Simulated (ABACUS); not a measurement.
# A series of single points on Ge

System: Ge (I4₁/amd, 2 atoms in the cell).
Method: Kohn-Sham DFT of a periodic cell, HLE16, GBRV ultrasoft 1.5 PBE, no spin polarisation (ABACUS 3.10.1).

The 7 runs differ only in the geometry, by an even scaling of the cell at fixed fractional positions. The structure derives from a Materials Project entry.

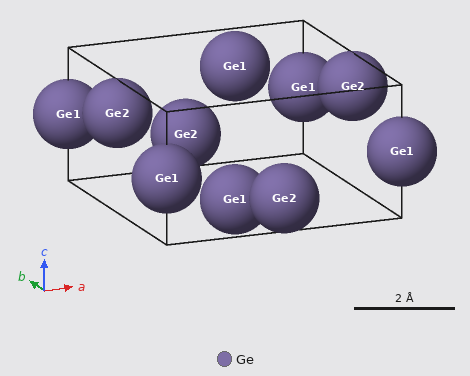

Figure 1. The structure of run 4 (spheres-only view of the cell 2 times as large as that of the calculation, set on its symmetry axes, seen slightly off an axis; atoms are numbered from 1 in the order of the input).

## Input of run 4
```
INPUT_PARAMETERS
suffix              Ge
calculation         scf
basis_type          pw
pseudo_dir          ./
symmetry            1
dft_functional      GGA_XC_HLE16
ecutwfc             40
pseudo_rcut         10
nspin               1
nbands              18
ks_solver           dav
smearing_method     fd
smearing_sigma      0.00367493
scf_thr             1e-08
scf_nmax            100
mixing_type         broyden
mixing_beta         0.7
cal_force           1
cal_stress          1
ecutrho             320
kpar                4
```

## File STRU of run 4
```
ATOMIC_SPECIES
Ge 72.6300 ge_pbe_v1.4.uspp.F.UPF

LATTICE_CONSTANT
1.8897261246

LATTICE_VECTORS
-2.5744897190 2.5744897190 1.3974126432
2.5744897190 -2.5744897190 1.3974126432
2.5744897190 2.5744897190 -1.3974126432

ATOMIC_POSITIONS
Direct

Ge
0.0
2
0.5000000000 0.5000000000 0.0000000000 1 1 1
0.2500000000 0.7500000000 0.5000000000 1 1 1
```

## File KPT of run 4
```
K_POINTS
0
Gamma
9 9 9 0 0 0
```

Command:
```bash
OMP_NUM_THREADS=1 mpirun -np 4 abacus > log
```

Run 5 differs from it as follows:
```diff
--2.5744897190 2.5744897190 1.3974126432
-2.5744897190 -2.5744897190 1.3974126432
-2.5744897190 2.5744897190 -1.3974126432
+-2.5915398167 2.5915398167 1.4066673013
+2.5915398167 -2.5915398167 1.4066673013
+2.5915398167 2.5915398167 -1.4066673013
```

## Results, with one run withheld

| run | volume per atom (Å³) | free energy per atom, from the lowest run given (meV) | pressure (GPa) |
| --- | --- | --- | --- |
| 1 | 17.413 | 0.00 | −13.92 |
| 2 | 17.783 | 33.46 | −14.96 |
| 3 | 18.154 | 69.14 | −15.84 |
| 4 | 18.524 | 106.72 | −16.58 |
| 5 | 18.895 | ? | ? |
| 6 | 19.265 | 186.21 | −17.85 |
| 7 | 19.636 | 227.67 | −18.26 |

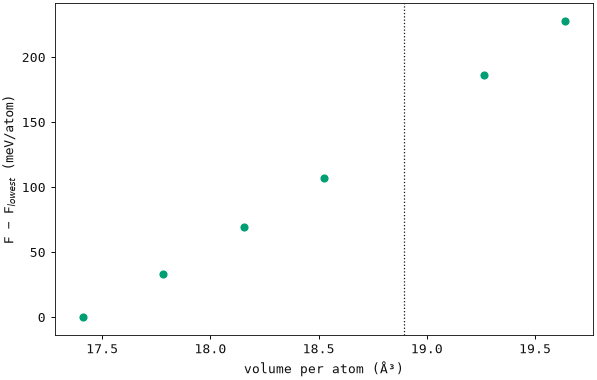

Figure 2. Free energy per atom of the runs given; the dotted line marks run 5.

Fit the runs given and predict run 5.

A cubic polynomial in V^(−2/3) (the Birch–Murnaghan form), fitted to the 6 runs given, misses them by at most 0.04 meV per atom. With x = V^(−2/3) − 0.14330 Å⁻², it reads F = 97.471 − 19798 x + 3.9204e+05 x² + 2.0746e+06 x³ (meV per atom). At run 5 it gives 145.88 meV per atom, and the run itself gives 145.81. The slope of the fit gives a pressure −dF/dV of −17.21 GPa there, and the run prints −17.18 GPa. The fit has no minimum inside this range.

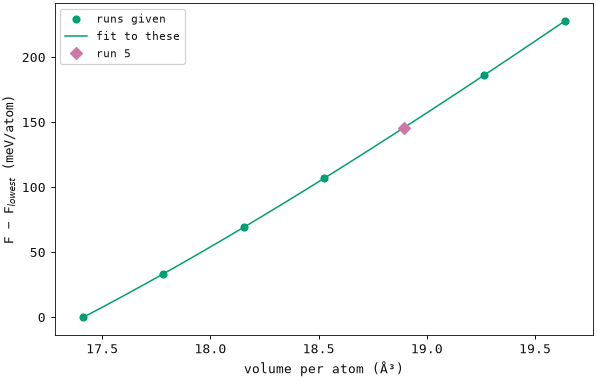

Figure 3. The fit and the withheld run.

## Some lines of the output (run 5)
```
[...]
                          Volume (Bohr^3) = 255.014
                             Volume (A^3) = 37.7891
 E_Fermi        0.5951358174         8.0972382006
 E_Fermi        0.6214702245         8.4555361902
 E_Fermi        0.6203224377         8.4399197494
 E_Fermi        0.6202626890         8.4391068271
 E_Fermi        0.6203247984         8.4399518696
 E_KS(sigma->0) -457.9244431314      -6230.3816800639
 E_Fermi        0.6203469285         8.4402529643
 final etot is -6230.3851624 eV
 EFERMI = 8.4402529643 eV
 TOTAL-PRESSURE: -171.793161 KBAR
 !FINAL_ETOT_IS -6230.3851623907276007 eV
```

Time and hardware: 7 timed runs behind this (HLE16 equation of state; inputs of 2 atoms) took 9.9 to 11 s of wall time each (median 11 s), on 4 MPI ranks of Intel Xeon Platinum 8488C (Sapphire Rapids). The hosts were shared with other jobs.
